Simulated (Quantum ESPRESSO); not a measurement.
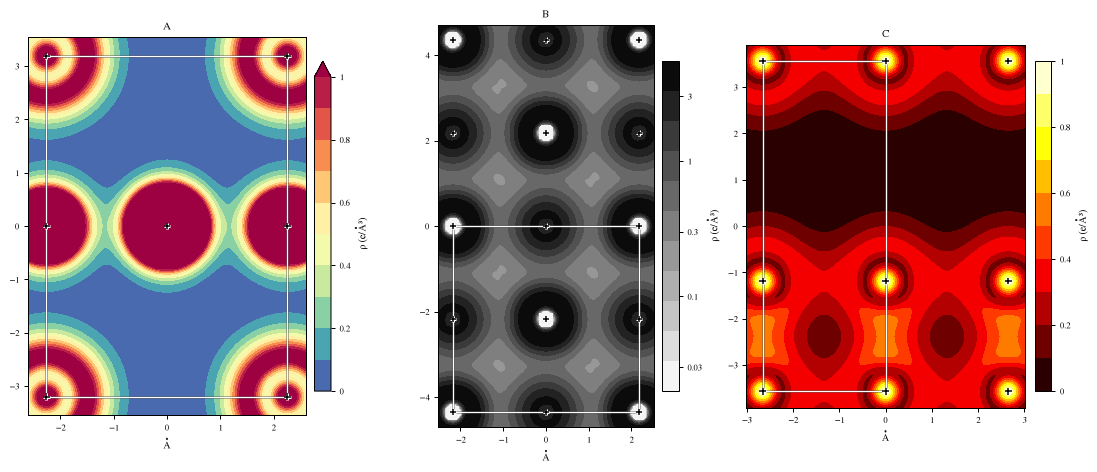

The valence electron density of 3 systems, each on a plane through atoms (crosses mark nuclei in the plane).

Theory: Kohn-Sham DFT of a periodic cell, PBE, SSSP 1.3 efficiency PBE (Quantum ESPRESSO 7.5).

System 1: TaN, the (100) plane of the conventional cell. Space group Fm-3m; computed pressure about 14 GPa in this cell.

System 2: CsCaF3, the (101) plane of the conventional cell. Space group Pm-3m; a structure from a database of computed crystals, not necessarily the ambient phase.

```
CELL_PARAMETERS angstrom
4.52053 0.00000 0.00000
0.00000 4.52053 0.00000
0.00000 0.00000 4.52053
ATOMIC_POSITIONS crystal
Cs 0.00000 0.00000 0.00000
Ca 0.50000 0.50000 0.50000
F 0.50000 0.50000 0.00000
F 0.50000 0.00000 0.50000
F 0.00000 0.50000 0.50000
```

System 3: Si, the (110) plane of the conventional cell. Space group P6/mmm; a generated structure, not necessarily the stable one.

Q: Which map belongs to which system?

A: Panel A is system 2, CsCaF3: the plane holds Cs, Ca and F. Ca–F (2.26 Å): ρ at the midpoint is about 0.29 e/Å³. Panel B is system 1, TaN: the plane holds Ta and N. Ta–N (2.18 Å): the density is about 0.56 e/Å³ at the midpoint. Panel C is system 3, Si: the plane holds Si. Si–Si (2.38 Å): the density is about 0.52 e/Å³ at the midpoint.

Cost: 3 timed runs behind this (PBE single point; inputs of 2 to 5 atoms) needed 22 to 36 s of wall time each, on 1 to 2 threads or MPI ranks of Arm Neoverse V1 or Intel Xeon 6975P-C (Granite Rapids). The hosts were shared with other jobs.
